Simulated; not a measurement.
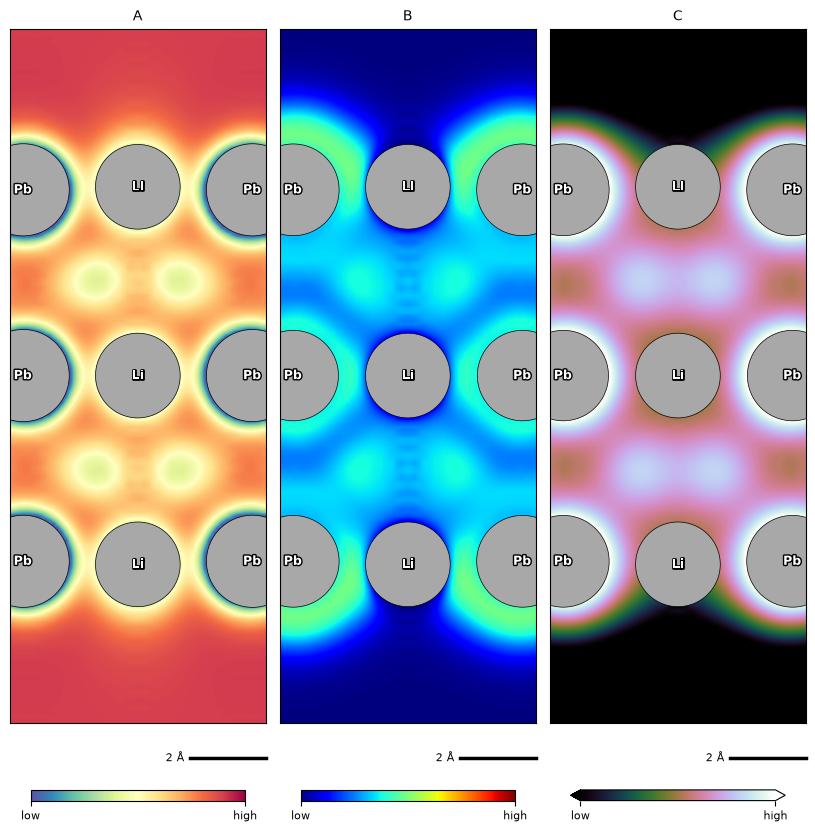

LiPb (slab): 3 fields on the (11̄0) plane of the calculation cell, a cut from vacuum to vacuum, with unlabelled colour scales. Grey discs cover the atomic cores.

Computed without spin polarisation.

The calculation used DFT PBEsol, scalar-relativistic, plane waves, PAW.

**The panels show electron localisation function, electrostatic potential energy of an electron and valence pseudo-density in some order. Assign them.**

Panel A: electrostatic potential energy of an electron (low next to the atoms, rising into the space between them). Panel B: electron localisation function. Panel C: valence pseudo-density. From the grid: Li–Pb (3.04 Å): ρ at the midpoint is about 0.14 e/Å³; the ELF is about 0.40 at the midpoint.

Time and hardware: the PBEsol relaxation behind this (10 atoms in its input) took 2.8 min of wall time on 2 threads of Arm Neoverse V1, with a peak memory of 0.84 GiB. The host was shared, so the time is rough. The program was a development build.
